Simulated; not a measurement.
Given this structure:

```
Al Ga N H
1.0
     1.58611   -2.74722    5.14278
     1.58611   -2.74722   -5.14278
     3.17222    5.49445    0.00000
Al Ga N H
4 4 8 1
Direct
  0.74724 0.44544 0.38747
  0.24885 0.95185 0.38625
  0.74791 0.44672 0.88803
  0.26279 0.93772 0.88549
  0.66313 0.86701 0.22076
  0.17223 0.39208 0.23991
  0.64132 0.85360 0.70437
  0.16535 0.36782 0.71649
  0.47210 0.05800 0.22061
  0.97009 0.56367 0.22274
  0.47074 0.05945 0.71795
  0.97257 0.55284 0.72270
  0.56516 0.63362 0.38468
  0.06215 0.13547 0.38718
  0.55966 0.63131 0.88590
  0.05430 0.11169 0.90069
  0.00000 0.00000 0.00000
```

**What does this file describe?**

It has the composition Al4Ga4HN8. The space group is P1: only translations remain. Counting shared atoms by their share gives 4 Al, 4 Ga, 1 H, 8 N, or 17 atoms. Al bonds to four N in a distorted tetrahedral arrangement at 1.88 to 1.98 Å. Ga is linked to four N in a distorted tetrahedral arrangement at 1.91 to 2.15 Å. H is linked to one N at 1.05 Å. The bonds build a three-dimensional framework.

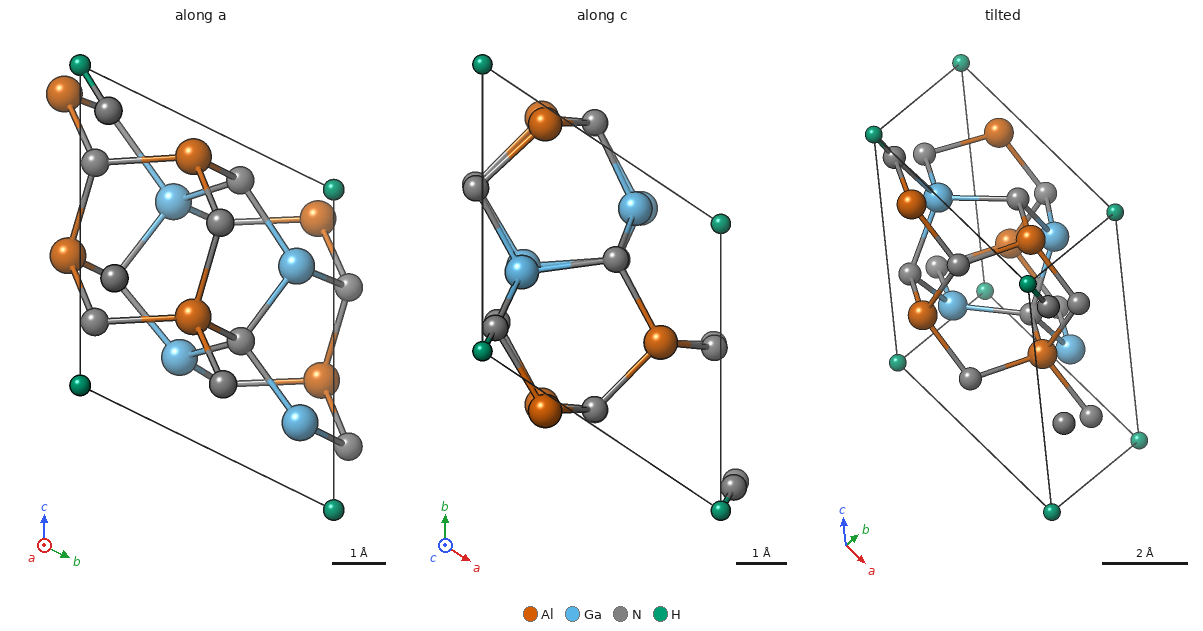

The figure gives a ball-and-stick picture of the atoms, viewed along the a axis, along the c axis and slightly off an axis. Thin lines show the simulation cell, with boundary atoms drawn in all their periodic places. Colours: aluminium orange, gallium blue, hydrogen teal, nitrogen grey.

It goes back to a structure listed in the Materials Project, repeated into a supercell with a point defect put in. Later steps of the study changed the cell or its atoms. It was the input of a calculation with the program.

The PBE path search behind this (17 atoms in its input) took 64 s of wall time on 4 threads of virtual AMD Turin (Zen 5), with a peak memory of 1 GiB. The command was `dft run input.yaml --threads 4 --pin off --max-ram 10240MiB --backend cpu --events-out ev --progress --plain --runs-dir out`. The host was shared with other jobs. The program was a development build.
